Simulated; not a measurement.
System: CuO, space group Cc (No. 9).

Structure:
```xyz
4
Lattice="2.3447 -1.7134 0.0000 2.3447 1.7134 0.0000 -0.8606 0.0000 5.0594" Properties=species:S:1:pos:R:3 pbc="T T T"
Cu    1.1723    0.8457    0.0000
Cu    0.7421   -0.8457    2.5297
O     2.0724   -0.2841    1.2836
O     1.6421    0.2841    3.8133
```

One of the inputs:
```
crystal:
  lattice:
    - [2.34465, -1.7134, 0.0]
    - [2.34465, 1.7134, 0.0]
    - [-0.86055, 0.0, 5.05944]
  atoms:
    - { symbol: Cu, position: [0.0032, 0.4968, 0.0], spin: 2.5 }
    - { symbol: Cu, position: [0.4968, 0.0032, 0.5], spin: 2.5 }
    - { symbol: O, position: [0.5714, 0.4056, 0.2537] }
    - { symbol: O, position: [0.4056, 0.5714, 0.7537] }
basis:
  ecutwfc: 420
kpoints:
  mp_grid: { grid: [16, 16, 8] }
hamiltonian:
  xc: pbe
  hubbard: { sites: [{ species: Cu, l: d, u_eff: 4.0 }] }
scf:
  occupations: { method: gaussian, width: 0.05 }
output:
  forces: true
  stress: true
  eigenvalues: true
  populations: true
  write_density: true
  write_potential: true
  elf: true
  volumetric_format: npy
magnetization:
  spin_polarized: true
```

Run as:
```bash
dft run input.yaml --threads 1 --pin off --max-ram 2560MiB --backend cpu --events-out ev --progress --plain --runs-dir out
```

Calculation: several magnetic starts of one crystal ranked at fixed atoms, signs over the magnetic atoms (u up, d down); plane-wave DFT of a periodic cell, U on orthogonalised atomic d orbitals. Level: PBE. Hubbard U_eff: Cu 4 eV.

cell charge 0 e; exact exchange fraction 0; dispersion correction none; potentials PAW default; wave cutoff 420 eV; k mesh 16x16x8; occupation rule Gaussian; occupation width 0.05 eV.

Describe the result: the energy above the lowest of each magnetic start. The cases: non-magnetic; parallel large.

Among these starts the lowest is parallel large; non-magnetic is 24.8 meV/atom higher. The largest site moment, in μB, is 0.000 for non-magnetic and 0.602 for parallel large. The final order is non-magnetic for non-magnetic and ferromagnetic for parallel large.

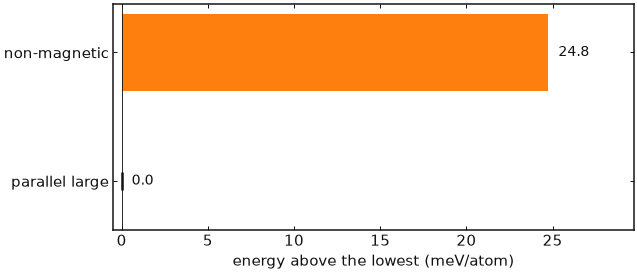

Limits of the calculation: filled bands differ between k-points; the state may not be the lowest.

Timing: of two timed runs behind this (PBE+U single point; inputs of 4 atoms), the shorter needed 96 s of wall time and the longer 6.3 min, on one thread of Arm Neoverse V1. The hosts were shared, so the times are rough. The program was a development build.
